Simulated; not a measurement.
```cif
data_structure
_symmetry_space_group_name_H-M 'P 1'
_symmetry_Int_Tables_number 1
_cell_length_a 5.7636
_cell_length_b 11.1183
_cell_length_c 11.1344
_cell_angle_alpha 90.000
_cell_angle_beta 90.000
_cell_angle_gamma 90.000
_cell_volume 713.50
loop_
_atom_site_label
_atom_site_type_symbol
_atom_site_fract_x
_atom_site_fract_y
_atom_site_fract_z
_atom_site_occupancy
Cs1 Cs 0.50000 0.50000 0.49499 1
Cs2 Cs 0.50000 0.00000 0.99499 1
Cs3 Cs 0.50000 0.00000 0.48979 1
Cs4 Cs 0.50000 0.50000 0.98979 1
Pb1 Pb 0.00000 0.25064 0.24279 1
Pb2 Pb 0.00000 0.75064 0.74279 1
Pb3 Pb 0.00000 0.74936 0.24279 1
Pb4 Pb 0.00000 0.24936 0.74279 1
Cl1 Cl 0.00000 0.19135 0.49324 1
Cl2 Cl 0.00000 0.69135 0.99324 1
Cl3 Cl 0.50000 0.74895 0.24066 1
Cl4 Cl 0.50000 0.24895 0.74066 1
Cl5 Cl 0.50000 0.25105 0.24066 1
Cl6 Cl 0.50000 0.75105 0.74066 1
Cl7 Cl 0.00000 0.50000 0.30461 1
Cl8 Cl 0.00000 0.00000 0.80461 1
Cl9 Cl 0.00000 0.00000 0.18523 1
Cl10 Cl 0.00000 0.50000 0.68523 1
Cl11 Cl 0.00000 0.80865 0.49324 1
Cl12 Cl 0.00000 0.30865 0.99324 1
```

Space group Amm2. The cell comes from a database of computed structures, not from a measurement.

These are results of an electronic-structure code, DFT PBE, scalar-relativistic, plane waves, PAW, not measurements.

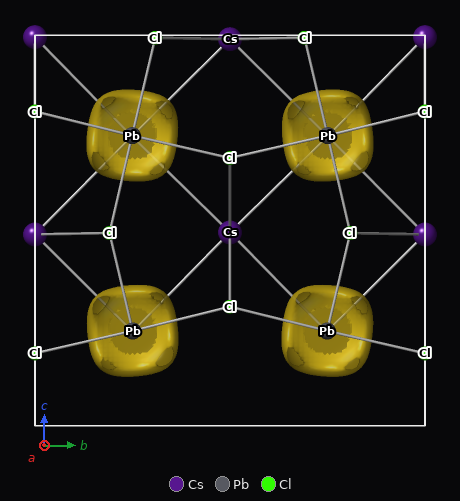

CsPbCl₃. Where the extra electron sits when 0.5 electron is added to the 10-atom cell of the calculation (uniform compensating background, atoms fixed); the change of density for each carrier, counted positive where the carrier is: yellow surfaces at +0.01, none at −0.01 1/Å³, in the conventional cell seen along the a axis (the regions close to the nuclei are left out). Cores are masked to 1.0 Å (Cs), 0.9 Å (Pb) and 0.7 Å (Cl).

The plotted fields are those of the smooth pseudo-waves, so they aren't physical inside the PAW spheres.

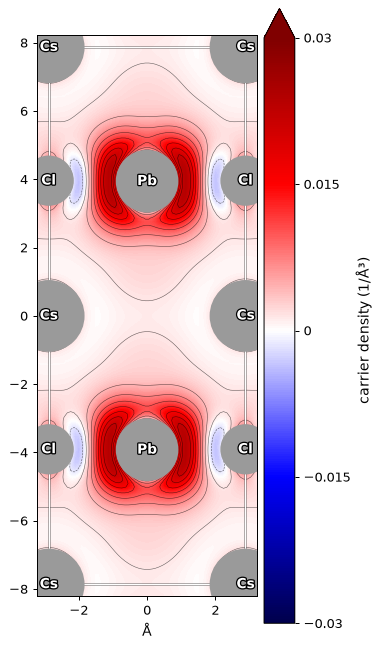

The same field as a map on the (011) plane of the conventional cell, with grey discs over the atomic cores.

Q: Where does the doped charge go?

A: Summed over atomic cells sized by the Bader volumes, the added electron divides as Cl about 55 %, Pb about 35 % and Cs about 10 %; the most favoured element is Pb, which fills 15 % of the volume.
- Over the whole cell, outside the cores, it is densest 1.2 Å from a lead nucleus and 1.9 Å from a chlorine one.
- The counter-flow of charge adds up to under 0.1 e for each carrier.
- These are shares of the net change, screening included; the states that take the carrier can be more concentrated.

Run times: 61 s (electron) and 64 s (base cell), on 2 threads of Arm Neoverse V1, with other jobs on the host.
